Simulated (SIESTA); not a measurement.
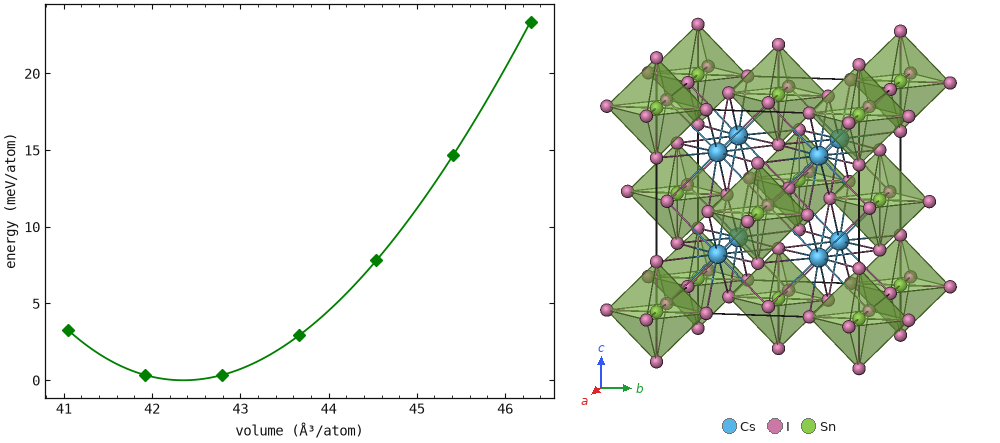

The plot gives the computed energy against volume for Cs₂SnI₆, space group Fm-3m (No. 225). The conventional cell is drawn beside the plot.

Starting cell:
```xyz
9
Lattice="0.0000 5.8138 5.8138 5.8138 0.0000 5.8138 5.8138 5.8138 0.0000" Properties=species:S:1:pos:R:3 pbc="T T T"
Cs    8.7207    8.7207    8.7207
Cs    2.9069    2.9069    2.9069
I     5.8138    5.8138    8.7747
I     5.8138    5.8138    2.8529
I     5.8138    8.7747    5.8138
I     8.7747    5.8138    5.8138
I     5.8138    2.8529    5.8138
I     2.8529    5.8138    5.8138
Sn    0.0000    0.0000    0.0000
```

How it was computed, with SIESTA 5.4.2: DFT in numerical atomic orbitals with pseudopotentials, no spin polarisation; energies at scaled volumes of the given cell, shape and fractions fixed, counted from the fit's minimum, third-order Birch-Murnaghan fit. Level: LDA.

- k mesh: 3×3×3
- occupations: Fermi–Dirac
- smearing width: 0.05 eV
- potentials: PseudoDojo 0.4 standard, converted to PSML, two zetas on semicore shells
- program settings: basis DZP, mesh cutoff 500 Ry

This calculation gives: equilibrium volume 42.35 Å³/atom and bulk modulus 24.5 GPa.

Now the level changes from LDA to PBEsol. Predict the effect.

The equilibrium volume rises from 42.35 to 44.38 Å³/atom (+4.8 %) and the bulk modulus falls from 24.5 to 20.6 GPa (−16 %).

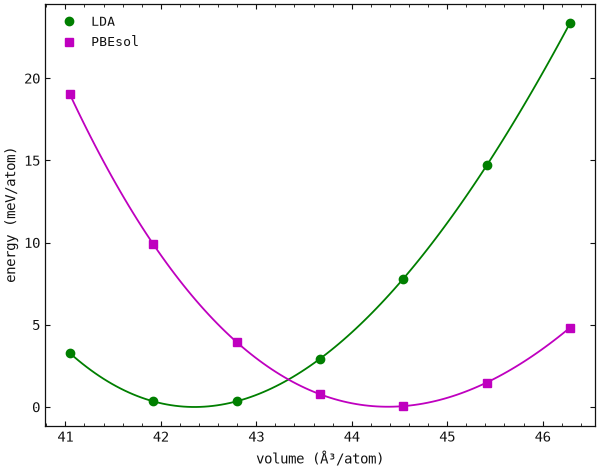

The two results together.

For both, limits of the calculation: mulliken charges mean little with such far-reaching orbitals; the atomic fractions, and in a volume scan the shape, are frozen while scaling, which makes layered, chain and framework solids too stiff.

V0 and the bulk modulus come from third-order Birch–Murnaghan fits.

Wall-clock times with 9 atoms in the input: LDA single point (7 runs), 50 to 55 s each; PBEsol single point (7 runs), 55 to 61 s each; LDA equation of state, 6.1 min; PBEsol equation of state, 6.8 min. They ran on one thread of Arm Neoverse V2. Each time covers all that its run computed. The hosts were shared with other jobs, which can slow a run.
